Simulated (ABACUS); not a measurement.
## Geometry relaxation, with input and output: SrO (part 2 of 3)

SrO (Fm-3m, 2 atoms in the cell); Kohn-Sham DFT of a periodic cell, PBE, PseudoDojo NC SR 0.4.1 PBE standard, no spin polarisation (ABACUS 3.10.1); cutoff 1360.57 eV, 8×8×8 k-mesh, fermi-dirac of 0.05 eV. The structure derives from an entry of the Crystallography Open Database.

Geometry of the input (Å; fractional positions):
```
0.0000  2.5663  2.5663
2.5663  0.0000  2.5663
2.5663  2.5663  0.0000
Sr 0.5000  0.5000  0.5000
O  0.0000  0.0000  0.0000
```

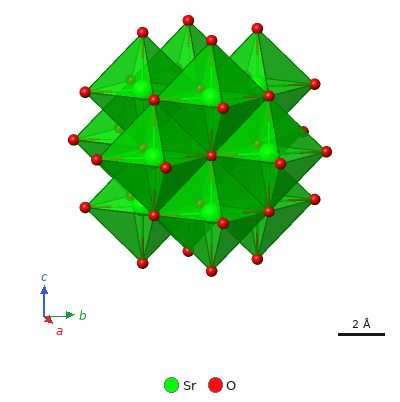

Fig. 1: The structure as given in the input (polyhedral view of the cell 4 times as large as that of the calculation, set on its symmetry axes, seen slightly off an axis; polyhedra are completed across the faces of the cell).

What the program printed, continued
```
----------------------------------------------------------
 E_KohnSham     -101.7807990420      -1384.7988139639
 E_Harris       -101.7817370744      -1384.8115765497
 E_Fermi        0.7239459632         9.8497901439
----------------------------------------------------------

 LCAO ALGORITHM --------------- ION=   1  ELEC=   8--------------------------------

 Density error is 3.52507606057e-06
----------------------------------------------------------
     Energy           Rydberg                 eV
----------------------------------------------------------
 E_KohnSham     -101.7807990551      -1384.7988141419
 E_Harris       -101.7807993913      -1384.7988187166
 E_Fermi        0.7239713965         9.8501361815
----------------------------------------------------------

 LCAO ALGORITHM --------------- ION=   1  ELEC=   9--------------------------------

 Density error is 8.50469617662e-07
----------------------------------------------------------
     Energy           Rydberg                 eV
----------------------------------------------------------
 E_KohnSham     -101.7807990551      -1384.7988141423
 E_Harris       -101.7807873787      -1384.7986552768
 E_Fermi        0.7239726516         9.8501532584
----------------------------------------------------------

 LCAO ALGORITHM --------------- ION=   1  ELEC=  10--------------------------------

 Density error is 7.13260424323e-08
----------------------------------------------------------
     Energy           Rydberg                 eV
----------------------------------------------------------
 E_KohnSham     -101.7807990551      -1384.7988141423
 E_KS(sigma->0) -101.7807990551      -1384.7988141423
 E_Harris       -101.7808009929      -1384.7988405078
 E_band         -4.0571477518        -55.2003270523
 E_one_elec     -15.3148374955       -208.3690538833
 E_Hartree      16.6023416541        225.8864466385
 E_xc           -25.2981219888       -344.1986077473
 E_Ewald        -77.7701812248       -1058.1175991502
 E_entropy(-TS) -0.0000000000        -0.0000000000
 E_descf        0.0000000000         0.0000000000
 E_exx          0.0000000000         0.0000000000
 E_Fermi        0.7239723251         9.8501488158
----------------------------------------------------------

 charge density convergence is achieved
 final etot is -1384.7988141 eV
 EFERMI = 9.8501488158 eV

 STATE ENERGY(eV) AND OCCUPATIONS    NSPIN == 1
[... levels at 29 further k points ...]

 correction force for each atom along direction 1 is 1.34283e-14
 correction force for each atom along direction 2 is 9.77214e-14
 correction force for each atom along direction 3 is 3.93173e-14
------------------------------------------------------------------------------------------
 TOTAL-FORCE (eV/Angstrom)
------------------------------------------------------------------------------------------
                       Sr1         0.0000000000         0.0000000000         0.0000000000
                        O1         0.0000000000         0.0000000000         0.0000000000
------------------------------------------------------------------------------------------

----------------------------------------------------------------
 TOTAL-STRESS (KBAR)
----------------------------------------------------------------
        32.1763145061        -0.0000000000         0.0000000000
         0.0000000000        32.1763145061         0.0000000000
         0.0000000000        -0.0000000000        32.1763145061
----------------------------------------------------------------
 TOTAL-PRESSURE: 32.176315 KBAR

 Largest gradient in force is 0.000000 eV/A.
 Threshold is 0.020000 eV/A.

 Largest gradient in stress is 32.176315 kbar.
 Threshold is 0.500000 kbar.

 Relaxation is not converged yet!
DIRECT COORDINATES
    atom                   x                   y                   z     mag                  vx                  vy                  vz
taud_Sr1            0.5000000000        0.5000000000        0.5000000000  0.0000        0.0000000000        0.0000000000        0.0000000000
taud_O1            0.0000000000        0.0000000000        0.0000000000  0.0000        0.0000000000        0.0000000000        0.0000000000

                          Volume (Bohr^3) = 239.924777
                             Volume (A^3) = 35.553141

 Lattice vectors: (Cartesian coordinate: in unit of a_0)
            -0.000000           +2.609854           +2.609854
            +2.609854           +0.000000           +2.609854
            +2.609854           +2.609854           -0.000000
 Reciprocal vectors: (Cartesian coordinate: in unit of 2 pi/a_0)
            -0.191582           +0.191582           +0.191582
            +0.191582           -0.191582           +0.191582
            +0.191582           +0.191582           -0.191582

 -------------------------------------------
 STEP OF RELAXATION : 2
 -------------------------------------------

[... set-up of the moved cell ...]

 LCAO ALGORITHM --------------- ION=   2  ELEC=   1--------------------------------

 Density error is 0.001545780688
----------------------------------------------------------
     Energy           Rydberg                 eV
----------------------------------------------------------
 E_KohnSham     -101.7814900390      -1384.8082154602
 E_Harris       -101.7601327185      -1384.5176342072
 E_Fermi        0.6575001484         8.9457484539
----------------------------------------------------------

[... 5 further cycles ...]
 LCAO ALGORITHM --------------- ION=   2  ELEC=   7--------------------------------

 Density error is 0.000000068491
----------------------------------------------------------
     Energy           Rydberg                 eV
----------------------------------------------------------
 E_KohnSham     -101.7815062503      -1384.8084360264
 E_KS(sigma->0) -101.7815062503      -1384.8084360264
 E_Harris       -101.7815048229      -1384.8084166061
 E_band         -4.7917585664        -65.1952199439
 E_one_elec     -17.2109683225       -234.1672372830
 E_Hartree      17.1483467981        233.3152277341
 E_xc           -25.2465468132       -343.4968914835
 E_Ewald        -76.4723379127       -1040.4595349940
 E_entropy(-TS) -0.0000000000        -0.0000000000
 E_descf        0.0000000000         0.0000000000
 E_exx          0.0000000000         0.0000000000
 E_Fermi        0.6571181072         8.9405505165
----------------------------------------------------------

 charge density convergence is achieved
 final etot is -1384.80843602635 eV
 EFERMI = 8.94055051653 eV

 STATE ENERGY(eV) AND OCCUPATIONS    NSPIN == 1
[... levels at 29 further k points ...]

 correction force for each atom along direction 1 is -0.000000
 correction force for each atom along direction 2 is -0.000000
 correction force for each atom along direction 3 is -0.000000
------------------------------------------------------------------------------------------
 TOTAL-FORCE (eV/Angstrom)
------------------------------------------------------------------------------------------
                       Sr1         0.0000000000         0.0000000000         0.0000000000
                        O1         0.0000000000         0.0000000000         0.0000000000
------------------------------------------------------------------------------------------

----------------------------------------------------------------
 TOTAL-STRESS (KBAR)
----------------------------------------------------------------
       -12.5959937628         0.0000000000        -0.0000000000
         0.0000000000       -12.5959937628        -0.0000000000
        -0.0000000000        -0.0000000000       -12.5959937628
----------------------------------------------------------------
 TOTAL-PRESSURE: -12.595994 KBAR

 Largest gradient in force is 0.000000 eV/A.
 Threshold is 0.020000 eV/A.

 Largest gradient in stress is 12.595994 kbar.
 Threshold is 0.500000 kbar.

 Relaxation is not converged yet!
DIRECT COORDINATES
    atom                   x                   y                   z     mag                  vx                  vy                  vz
taud_Sr1            0.5000000000        0.5000000000        0.5000000000  0.0000        0.0000000000        0.0000000000        0.0000000000
taud_O1            0.0000000000        0.0000000000        0.0000000000  0.0000        0.0000000000        0.0000000000        0.0000000000

                          Volume (Bohr^3) = 236.269553
                             Volume (A^3) = 35.011494

 Lattice vectors: (Cartesian coordinate: in unit of a_0)
            -0.000000           +2.596532           +2.596532
            +2.596532           +0.000000           +2.596532
            +2.596532           +2.596532           -0.000000
 Reciprocal vectors: (Cartesian coordinate: in unit of 2 pi/a_0)
            -0.192565           +0.192565           +0.192565
            +0.192565           -0.192565           +0.192565
            +0.192565           +0.192565           -0.192565

 -------------------------------------------
 STEP OF RELAXATION : 3
 -------------------------------------------

[... set-up of the moved cell ...]

 LCAO ALGORITHM --------------- ION=   3  ELEC=   1--------------------------------

 Density error is 0.002051990718
----------------------------------------------------------
     Energy           Rydberg                 eV
----------------------------------------------------------
 E_KohnSham     -101.7816354826      -1384.8101943229
 E_Harris       -101.8104608577      -1385.2023836707
 E_Fermi        0.6766574837         9.2063973721
----------------------------------------------------------

[... 5 further cycles ...]
 LCAO ALGORITHM --------------- ION=   3  ELEC=   7--------------------------------

 Density error is 0.000000085110
----------------------------------------------------------
     Energy           Rydberg                 eV
----------------------------------------------------------
 E_KohnSham     -101.7816651325      -1384.8105977301
 E_KS(sigma->0) -101.7816651325      -1384.8105977301
 E_Harris       -101.7816635458      -1384.8105761412
 E_band         -4.5716381362        -62.2003278460
 E_one_elec     -16.6367263365       -226.3542742430
 E_Hartree      16.9816317759        231.0469534907
 E_xc           -25.2618921997       -343.7056761781
 E_Ewald        -76.8646783722       -1045.7976007997
 E_entropy(-TS) -0.0000000000        -0.0000000000
 E_descf        0.0000000000         0.0000000000
 E_exx          0.0000000000         0.0000000000
 E_Fermi        0.6771735603         9.2134189554
----------------------------------------------------------

 charge density convergence is achieved
 final etot is -1384.81059773009 eV
 EFERMI = 9.21341895541 eV

 STATE ENERGY(eV) AND OCCUPATIONS    NSPIN == 1
 1/29 kpoint (Cartesian) = 0.00000 0.00000 0.00000 (959 pws)
       1     -24.720519       0.003906
       2      -7.271983       0.003906
       3      -6.382914       0.003906
       4      -6.382914       0.003906
       5      -6.382914       0.003906
       6       7.716274       0.003906
       7       7.716274       0.003906
       8       7.716274       0.003906
       9      11.529567       0.000000
      10      13.910141       0.000000
      11      13.910141       0.000000
      12      13.910141       0.000000

 2/29 kpoint (Cartesian) = 0.02407 0.02407 0.02407 (959 pws)
       1     -24.703089       0.031250
       2      -7.645955       0.031250
       3      -6.394355       0.031250
       4      -6.394355       0.031250
       5      -6.053329       0.031250
       6       7.277091       0.031250
       7       7.534377       0.031250
       8       7.534377       0.031250
       9      12.215580       0.000000
      10      13.754333       0.000000
      11      14.202294       0.000000
      12      14.202294       0.000000

 3/29 kpoint (Cartesian) = 0.04814 0.04814 0.04814 (966 pws)
       1     -24.660625       0.031250
       2      -8.200408       0.031250
       3      -6.421675       0.031250
       4      -6.421675       0.031250
       5      -5.606467       0.031250
       6       6.483768       0.031250
       7       7.140433       0.031250
       8       7.140433       0.031250
       9      13.605634       0.000000
      10      13.784844       0.000000
      11      14.996561       0.000000
      12      14.996561       0.000000

 4/29 kpoint (Cartesian) = 0.07221 0.07221 0.07221 (971 pws)
       1     -24.617601       0.031250
       2      -8.607630       0.031250
       3      -6.448565       0.031250
       4      -6.448565       0.031250
       5      -5.307142       0.031250
       6       5.860686       0.031250
       7       6.794129       0.031250
       8       6.794129       0.031250
       9      13.958436       0.000000
      10      15.220176       0.000000
      11      15.967534       0.000000
      12      15.967534       0.000000

 5/29 kpoint (Cartesian) = 0.09628 0.09628 0.09628 (966 pws)
       1     -24.599611       0.015625
       2      -8.755319       0.015625
       3      -6.459574       0.015625
       4      -6.459574       0.015625
       5      -5.204035       0.015625
       6       5.630584       0.015625
       7       6.661405       0.015625
       8       6.661405       0.015625
       9      14.178617       0.000000
      10      15.917832       0.000000
      11      16.439571       0.000000
      12      16.439571       0.000000

 6/29 kpoint (Cartesian) = 0.00000 0.00000 0.04814 (956 pws)
       1     -24.697381       0.023438
       2      -7.679364       0.023438
       3      -6.432616       0.023438
       4      -6.432616       0.023438
       5      -5.985277       0.023438
       6       6.993005       0.023438
       7       7.649144       0.023437
       8       7.649144       0.023437
       9      12.285562       0.000000
      10      13.245077       0.000000
      11      14.535824       0.000000
      12      14.535824       0.000000

[... levels at 23 further k points ...]

 correction force for each atom along direction 1 is 0.000000
 correction force for each atom along direction 2 is 0.000000
 correction force for each atom along direction 3 is 0.000000
------------------------------------------------------------------------------------------
 TOTAL-FORCE (eV/Angstrom)
------------------------------------------------------------------------------------------
                       Sr1         0.0000000000         0.0000000000         0.0000000000
                        O1         0.0000000000         0.0000000000         0.0000000000
------------------------------------------------------------------------------------------

----------------------------------------------------------------
 TOTAL-STRESS (KBAR)
----------------------------------------------------------------
        -0.0801914361         0.0000000000         0.0000000000
         0.0000000000        -0.0801914361         0.0000000000
         0.0000000000         0.0000000000        -0.0801914361
----------------------------------------------------------------
 TOTAL-PRESSURE: -0.080191 KBAR

 Largest gradient in force is 0.000000 eV/A.
 Threshold is 0.020000 eV/A.

 Largest gradient in stress is 0.080191 kbar.
 Threshold is 0.500000 kbar.

 Relaxation is converged!

 --------------------------------------------
 !FINAL_ETOT_IS -1384.8105977300913310 eV
 --------------------------------------------
```

File mulliken.txt
```
 2
CALCULATE THE MULLIkEN ANALYSIS FOR EACH ATOM
 Total charge:	16
Decomposed Mulliken populations
0                             Zeta of Sr              Spin 1
s                                      0              1.9971
s                                      1              0.2244
s                                      2              0.0284
s                                      3             -0.0079
SUM OVER M+Zeta                                       2.2420

pz                                     0              1.9809
px                                     0              1.9843
py                                     0              1.9839
SUM OVER M                                            5.9490
pz                                     1              0.1381
px                                     1              0.1165
py                                     1              0.0778
SUM OVER M                                            0.3323
pz                                     2             -0.0134
px                                     2             -0.0203
py                                     2             -0.0171
SUM OVER M                                           -0.0508
SUM OVER M+Zeta                                       6.2306

dz^2                                   0              0.1749
dxz                                    0              0.0518
dyz                                    0              0.0633
dx^2-y^2                               0              0.1261
dxy                                    0              0.0619
SUM OVER M                                            0.4779
dz^2                                   1              0.0178
dxz                                    1              0.0116
dyz                                    1              0.0022
dx^2-y^2                               1              0.0114
dxy                                    1              0.0139
SUM OVER M                                            0.0569
dz^2                                   2             -0.0147
dxz                                    2             -0.0037
dyz                                    2             -0.0081
dx^2-y^2                               2             -0.0079
dxy                                    2             -0.0019
SUM OVER M                                           -0.0364
SUM OVER M+Zeta                                       0.4984

fz^3                                   0              0.0583
fxz^2                                  0              0.0237
fyz^2                                  0              0.0289
fzx^2-zy^2                             0              0.0124
fxyz                                   0              0.0030
fx^3-3*xy^2                            0              0.0827
f3yx^2-y^3                             0              0.0944
SUM OVER M                                            0.3033
SUM OVER M+Zeta                                       0.3033

SUM OVER M+Zeta+L                                     9.2744

Total Charge on atom:                 Sr              9.2744


1                              Zeta of O              Spin 1
s                                      0              1.8205
s                                      1              0.0230
s                                      2              0.0085
SUM OVER M+Zeta                                       1.8519

pz                                     0              1.5820
px                                     0              1.6121
py                                     0              1.6042
SUM OVER M                                            4.7983
pz                                     1              0.0101
px                                     1              0.0044
py                                     1              0.0039
SUM OVER M                                            0.0184
pz                                     2              0.0016
px                                     2              0.0044
py                                     2              0.0039
SUM OVER M                                            0.0099
SUM OVER M+Zeta                                       4.8265
```
